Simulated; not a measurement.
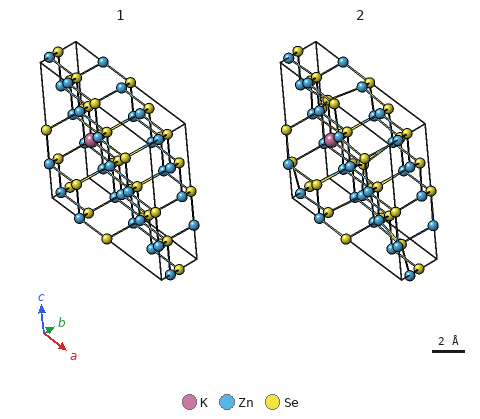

Two geometries of a defect cell of composition KZn15Se16, drawn at one scale. One is the start of a relaxation, the other its converged end. The picture is a ball-and-stick view of the cell of the calculation (origin shifted), seen slightly off an axis.

Level of theory: DFT PBEsol, scalar-relativistic, plane waves, PAW. (plane-wave cutoff 420 eV; k-point mesh 2 × 2 × 2; occupations gaussian; smearing width 0.02 eV; mesh shifted by (0.5, 0.5, 0.5); collinear spin; atoms relaxed in a fixed cell; force threshold 0.03 eV/Å; at most 40 steps)

Question: Which of the two is the end point?

Answer: Structure 2 is the relaxed one. After 3 accepted moves (4 points after the start) the energy has fallen by 2.943 eV per cell of the calculation. The largest force component goes from 2.3 to 0.028 eV/Å. 1 step only repeated the SCF at the same geometry. The largest moves, 0.45 Å, are those of Se atoms. Largest moves by element: Se 0.45 Å, Zn 0.07 Å. K stays in place. The lattice vectors keep their values. Near-neighbour distances that change, for instance: K–Se 2.439 → 2.886 Å, Se–Zn 2.439 → 2.381 Å, Se–Zn 2.439 → 2.407 Å, Se–Zn 2.439 → 2.428 Å. Among the angles between lasting bonds that change: Se–Zn–Se 109.5° → 99.8°, K–Se–Zn 109.5° → 100.4°, Zn–Se–Zn 109.5° → 116.8°. The run took 2.1 min on 8 threads of Arm Neoverse V1, with other jobs on the host, peak memory 3.8 GiB.
